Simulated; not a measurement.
Input file:

```
crystal:
  lattice:
    - [4.398, 0.0, 0.0]
    - [0.0, 0.0, -7.278]
    - [-2.199, 8.303, 0.0]
  atoms:
    - { symbol: Yb, position: [0.12458, 0.75, 0.24916] }
    - { symbol: Yb, position: [0.87542, 0.25, 0.75084] }
    - { symbol: In, position: [0.5, 0.0, 0.0] }
    - { symbol: In, position: [0.5, 0.5, 0.0] }
    - { symbol: In, position: [0.92806, 0.75, 0.85612] }
    - { symbol: In, position: [0.07194, 0.25, 0.14388] }
    - { symbol: In, position: [0.31304, 0.95156, 0.62608] }
    - { symbol: In, position: [0.68696, 0.45156, 0.37392] }
    - { symbol: In, position: [0.68696, 0.04844, 0.37392] }
    - { symbol: In, position: [0.31304, 0.54844, 0.62608] }
    - { symbol: Ni, position: [0.77398, 0.75, 0.54796] }
    - { symbol: Ni, position: [0.22602, 0.25, 0.45204] }
magnetization:
  spin_polarized: true
basis:
  ecutwfc: 420
  fft_grid_basis: typed
kpoints:
  mp_grid: { grid: [8, 6, 8] }
hamiltonian:
  xc: pbe
scf:
  occupations: { method: gaussian, width: 0.05 }
  n_extra_bands: 14
output:
  forces: true
  stress: false
  eigenvalues: true
  bader: false
  write_density: false
  volumetric_format: npy
  populations: true
  band_densities:
    - { e_range: [-0.25, 0.25] }
    - { e_range: [-1.2, 0.0] }
    - { e_range: [0.0, 1.2] }
    - { e_range: [-9.64, -6.41] }
    - { e_range: [-6.41, -3.21] }
    - { e_range: [-14.94, -14.06] }
    - { e_range: [-23.97, -23.8] }
  dos:
    e_range: [-30, 8]
    de: 0.02
    method: { smearing: { sigma: 0.03, scheme: gaussian } }
    projected: { site_lists: { In: [In], Ni: [Ni], Yb: [Yb] } }
checkpoint:
  read: start.run
  write: ck
  compress: false
  write_wavefunctions: false
  write_every: 100000
```

Command:

```sh
dft run input.yaml --threads 2 --pin off --max-ram 5120MiB --backend cpu --events-out ev --progress --plain --runs-dir out
```

The picture shows the conventional cell (a = 4.40 Å, b = 16.61 Å, c = 7.28 Å, α = 90.00°, β = 90.00°, γ = 90.00°).

Space group Cmcm; spin-polarised. The f shell is treated without a Hubbard term, which puts its levels too near the Fermi level and can give the wrong valence.

All numbers below come from DFT PBE, scalar-relativistic, plane waves, PAW.

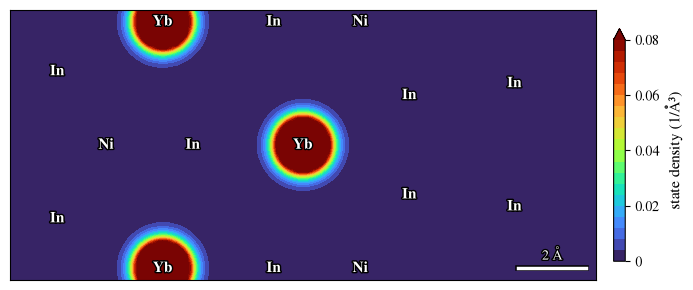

YbIn4Ni. Density of the Kohn–Sham states from −23.97 to −23.80 eV about the Fermi level (a separate group of bands (semicore or deep states)), scaled to one electron a cell: a map on the (100) plane of the conventional cell.

In a PAW calculation such maps are meaningful between the atoms, not at the nuclei.

### What is the character of these states?

Löwdin projections on the PAW files' atomic orbitals give Yb 5p (over 95 %). In space (atomic cells sized by Bader volumes) the density divides as Yb over 95 %, In little and Ni little. It nearly vanishes midway along the shortest In–Ni contact. It nearly vanishes midway along the shortest In–In contact. The group holds 12 electrons when full, in the cell of the calculation (12 atoms). Little of the density lies between the atoms' surroundings.

Cost of the run: 22 min on 2 threads of Arm Neoverse N1, with other jobs on the host, peak memory 4.4 GiB.
